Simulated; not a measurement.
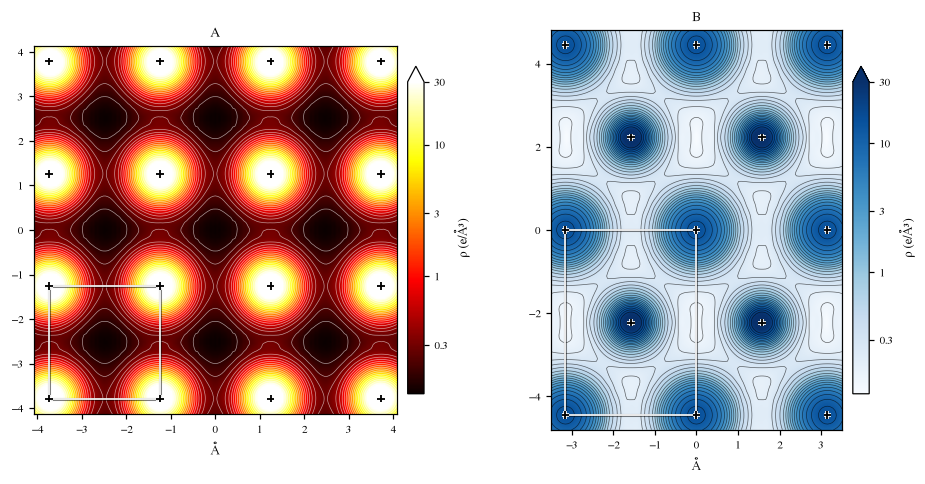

The valence electron density of 2 systems, each on a plane through atoms (crosses mark nuclei in the plane).

Level of theory: Kohn-Sham DFT of a periodic cell, PBEsol, built-in PAW.

System 1: ZnAu, the (011̄) plane of the conventional cell. Space group Pm-3m; computed pressure about −2 GPa in this cell.

```
CELL_PARAMETERS angstrom
3.14700 0.00000 0.00000
0.00000 3.14700 0.00000
0.00000 0.00000 3.14700
ATOMIC_POSITIONS crystal
Au 0.00000 0.00000 0.00000
Zn 0.50000 0.50000 0.50000
```

System 2: Cu, the (010) plane of the conventional cell. Space group Cmcm; a cell that goes back to a database of computed crystals (as listed there, or changed since), not necessarily the ambient phase; computed pressure about −9 GPa in this cell.

```cif
data_structure
_symmetry_space_group_name_H-M 'P 1'
_symmetry_Int_Tables_number 1
_cell_length_a 2.4847
_cell_length_b 8.1087
_cell_length_c 2.5240
_cell_angle_alpha 90.000
_cell_angle_beta 90.000
_cell_angle_gamma 90.000
_cell_volume 50.85
loop_
_atom_site_label
_atom_site_type_symbol
_atom_site_fract_x
_atom_site_fract_y
_atom_site_fract_z
_atom_site_occupancy
Cu1 Cu 0.00000 0.13387 0.75000 1
Cu2 Cu 0.50000 0.63387 0.75000 1
Cu3 Cu 0.00000 0.86613 0.25000 1
Cu4 Cu 0.50000 0.36613 0.25000 1
```

Match each panel to its system.

Answer. Panel A is system 2, Cu: the plane holds Cu. Cu–Cu (2.48 Å): the density is about 0.28 e/Å³ at the midpoint. Panel B is system 1, ZnAu: the plane holds Au and Zn. Zn–Au (2.73 Å): ρ at the midpoint is about 0.3 e/Å³.

Wall time of the runs with 2 atoms in the input: PBEsol single point, 4.4 s on 2 threads of Intel Xeon at 2.7 GHz; PBEsol band structure, 8.8 s on 2 threads of Intel Xeon at 2.5 GHz (Skylake/Cascade Lake). Launch command: `dft run input.yaml --threads 2 --pin off --max-ram 5632MiB --backend cpu --events-out ev --progress --plain --runs-dir out`. This isn't a like-for-like benchmark. The hosts were shared, so the times are rough. The program was a development build.
